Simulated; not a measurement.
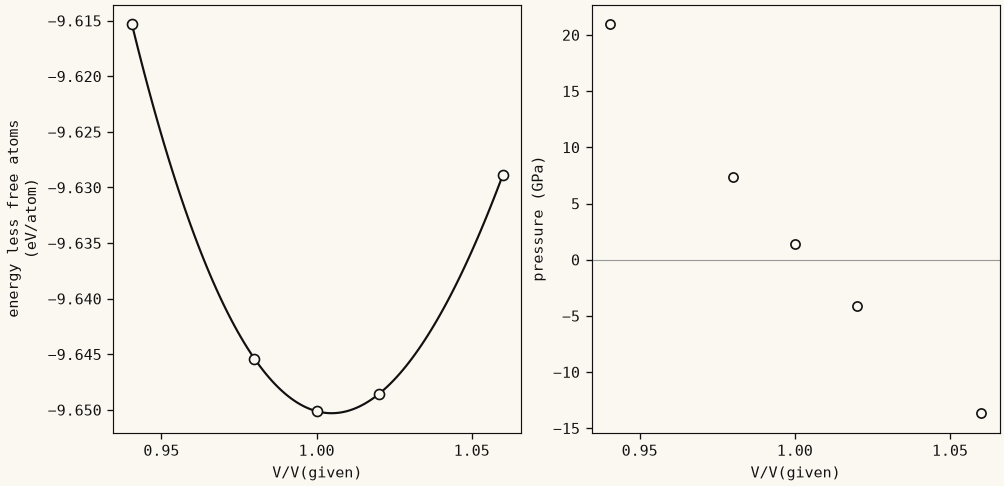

The plot gives the computed energy less free atoms and pressure against V/V(given) for C, space group Fmmm (No. 69).

Cell as given: a = 3.967 Å, b = 3.566 Å, c = 2.456 Å, α = 80.09°, β = 62.33°, γ = 37.59°; 2 atoms.

How it was computed, with an electronic-structure code: periodic Kohn-Sham DFT of a crystal at fixed atoms, scaled to the stated factor times the given cell; pressure positive in compression, energy less spherical unpolarised free atoms. Level: PBEsol.

- method: all-electron LAPW
- relativity: scalar
- k mesh: 18×18×18
- occupations: Fermi–Dirac
- smearing width: 0.05 eV
- basis error target: 0.25 (meV/atom)
- nucleus: Gaussian

V(given) is 8.74 Å³/atom.

### What equilibrium volume and bulk modulus follow from the curve?

A third-order Birch–Murnaghan fit gives V0 = 8.79 Å³/atom, B0 = 281 GPa and B′ = 3.6.

### What does the pressure do across the range?

It falls from 21.0 GPa at V/V(given) 0.941 to −13.7 GPa at 1.060, and changes sign near 1.005.

Note: small gap, it may come from the mesh; the atomic fractions, and in a volume scan the shape, are frozen while scaling, which makes layered, chain and framework solids too stiff.

Cost: 5 timed runs behind this (inputs of 2 atoms) took 87 s to 1.7 min of wall time each (median 89 s), on one thread of Arm Neoverse V2. Launch command: `dft run input.yaml --threads 1 --pin off --max-ram 3072MiB --backend cpu --events-out ev --progress --plain --runs-dir out`. The hosts were shared, and the program was a development build.
